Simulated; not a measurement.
```cif
data_structure
_symmetry_space_group_name_H-M 'P 1'
_symmetry_Int_Tables_number 1
_cell_length_a 6.1600
_cell_length_b 6.1600
_cell_length_c 4.8200
_cell_angle_alpha 90.000
_cell_angle_beta 90.000
_cell_angle_gamma 120.000
_cell_volume 158.39
loop_
_atom_site_label
_atom_site_type_symbol
_atom_site_fract_x
_atom_site_fract_y
_atom_site_fract_z
_atom_site_occupancy
Rb1 Rb 0.33333 0.66667 0.69100 1
Rb2 Rb 0.66667 0.33333 0.30900 1
Zr1 Zr 0.00000 0.00000 0.00000 1
F1 F 0.16700 0.83300 0.20600 1
F2 F 0.16700 0.33400 0.20600 1
F3 F 0.66600 0.83300 0.20600 1
F4 F 0.83300 0.16700 0.79400 1
F5 F 0.33400 0.16700 0.79400 1
F6 F 0.83300 0.66600 0.79400 1
```

Space group P-3m1; not relaxed (largest force 0.6 eV/Å).

The calculation used DFT PBE, scalar-relativistic, plane waves, PAW.

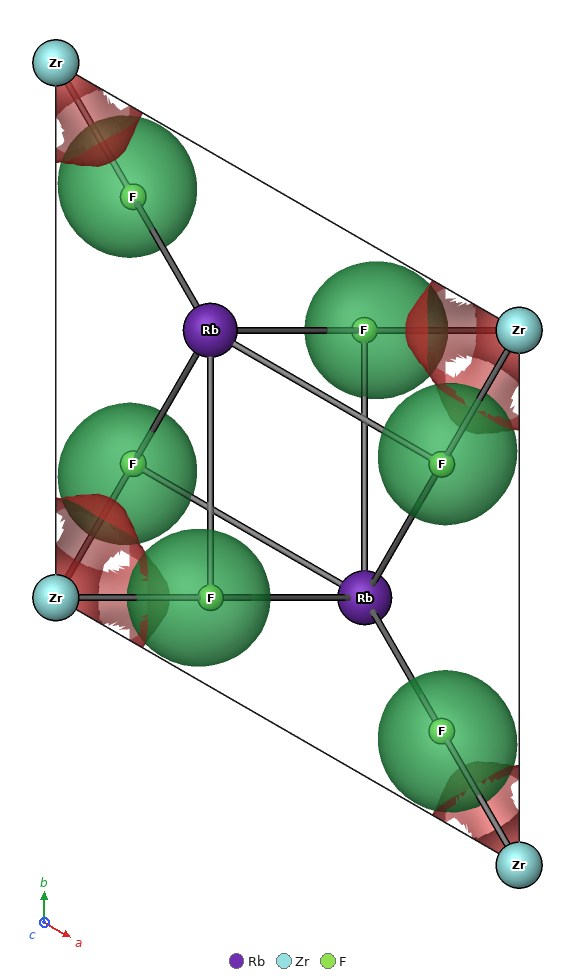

Rb2ZrF6. Bonding charge density, ρ(crystal) − Σ ρ(neutral atoms): green surfaces at +0.06 and red ones at −0.06 e/Å³, in the conventional cell seen along the c axis (the regions close to the nuclei are left out). Cores are masked to 1.0 Å (Rb), 1.0 Å (Zr) and 0.6 Å (F).

Core electrons are frozen (PAW), so the fields are smoothed inside the atomic spheres.

Describe the bonding charge.

Answer. F–Zr (2.04 Å): Δρ is +0.05 e/Å³ at the midpoint (inside or at the edge of a masked core, so read it with care).
- F–Rb (2.93 Å): Δρ is −0.009 e/Å³ at the midpoint, so little or no bond charge builds up halfway.
- Over the whole cell, outside the masked cores, the largest gain lies at the edge of the masked core of F, and the largest loss lies at the edge of the masked core of Zr.
- The rearranged charge, half the integral of |Δρ|, is about 0.22 e an atom.
- Bader charges: Rb +0.91, Zr +2.75 and F −0.76 e.

Metal or insulator at this level?

Answer. It is gapped, with a Kohn–Sham gap of 6.1 eV on the k-point mesh.

Timing: the run behind this (9 atoms in its input) took 57 s (wall time) on one thread of Arm Neoverse V2, with a peak memory of 0.48 GiB. Launch command: `dft run input.yaml --threads 1 --pin off --max-ram 3072MiB --backend cpu --events-out ev --progress --plain --runs-dir out`. The host was shared, so the time is rough. The program was a development build.
